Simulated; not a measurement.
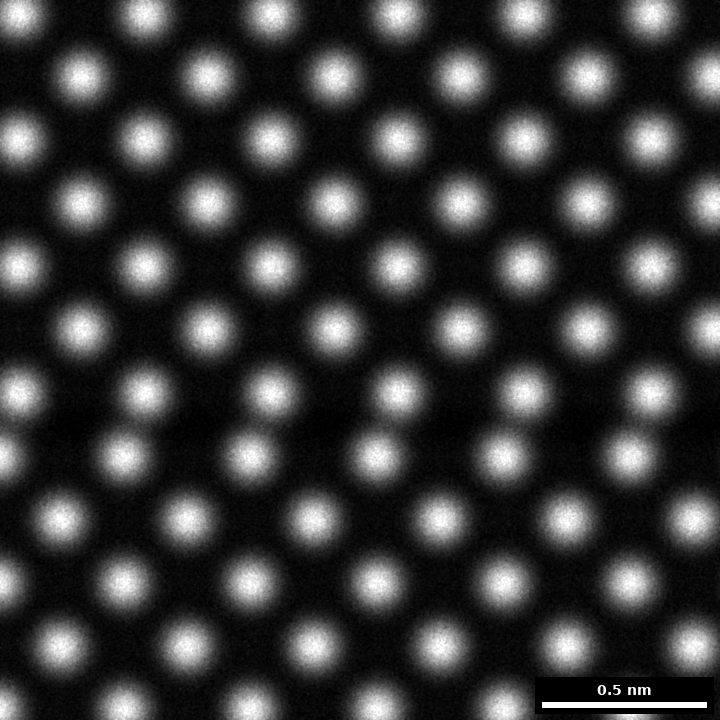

Dark-field STEM-like image of SnO (P4/nmm, No. 129) along [001]. The image is simulated as a sum over atoms of Z^1.7, blurred by a 1.18 Å probe (no channelling). The probe carries 15 % of its weight in a tail 2.5 times as wide. Shot noise was added.

One planar defect was built into the perfect crystal by geometry alone, without relaxation. Host structure: coordinates from a relaxation with DFT PBE, scalar-relativistic, plane waves, PAW.

Question: Find the planar defect and say what kind it is.

Answer: A planar fault (a stacking fault or antiphase boundary) runs horizontally about 13 Å below the top edge. The part above it is shifted along the boundary by 2/3 of the 3.87 Å repeat of the rows (2.6 Å to the right, the same as 1.3 Å to the left); both parts keep the same orientation.

Cost: the PBE cell relaxation behind this (8 atoms in its input) took 4.6 min of wall time on one thread of Arm Neoverse V2, with a peak memory of 0.71 GiB. The host was shared, so the time is rough. The program was a development build.
